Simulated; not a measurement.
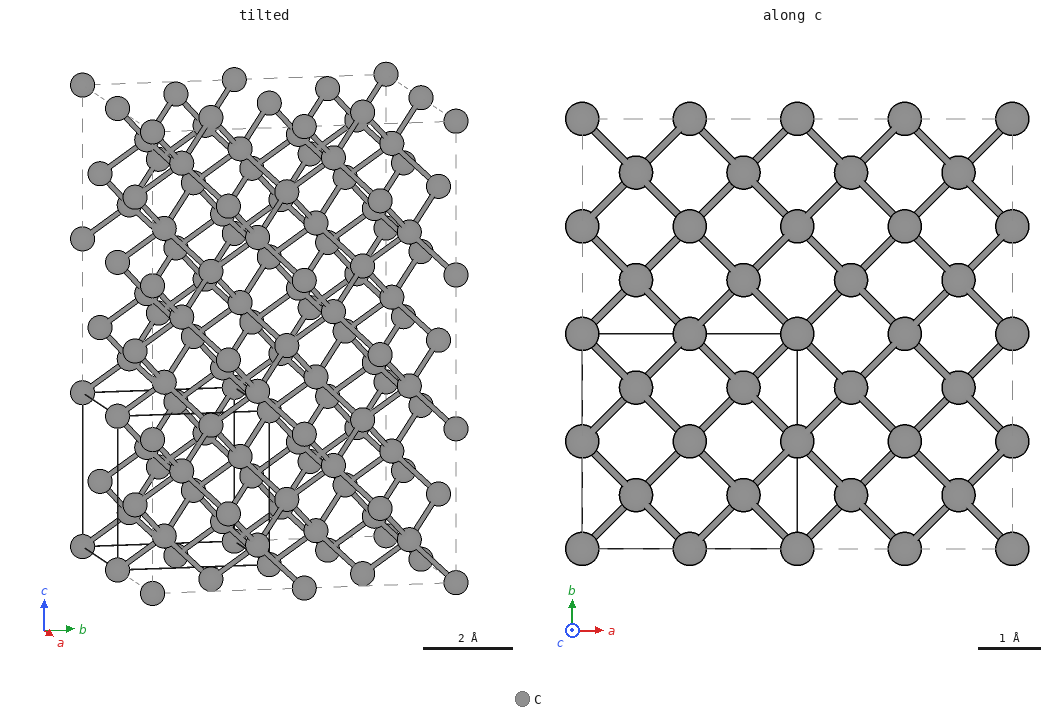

An orthographic ball-and-stick view of the structure, slightly off an axis and along the c axis. The drawing covers 2×2×3 cells, and the solid lines enclose one conventional unit cell.

C, space group Fd-3m (No. 227), a = 3.50 Å, b = 3.50 Å, c = 3.50 Å, α = 90.00°, β = 90.00°, γ = 90.00°.

All computed values are from DFT PBEsol, scalar-relativistic, plane waves, PAW. Settings: plane-wave cutoff 420 eV, k-points about 0.26 Å⁻¹ apart, no spin polarisation.

### What is the electronic character?

An insulator at this level, with a gap of 4.17 eV on the k-mesh (the true edges may lie between mesh points, so the gap can be somewhat smaller).

### How large is ε∞?

ε∞ averages 5.8.

Origin of the cell: a structure as deposited in the Crystallography Open Database. The cell was then strained or its atoms displaced on purpose. It was run through an electronic-structure code as a DFT input.

The PBEsol phonon run behind this took 19 s of wall time on one thread of Intel Xeon Platinum 8488C (Sapphire Rapids), with a peak memory of 0.52 GiB. The host was shared, and the program was a development build.
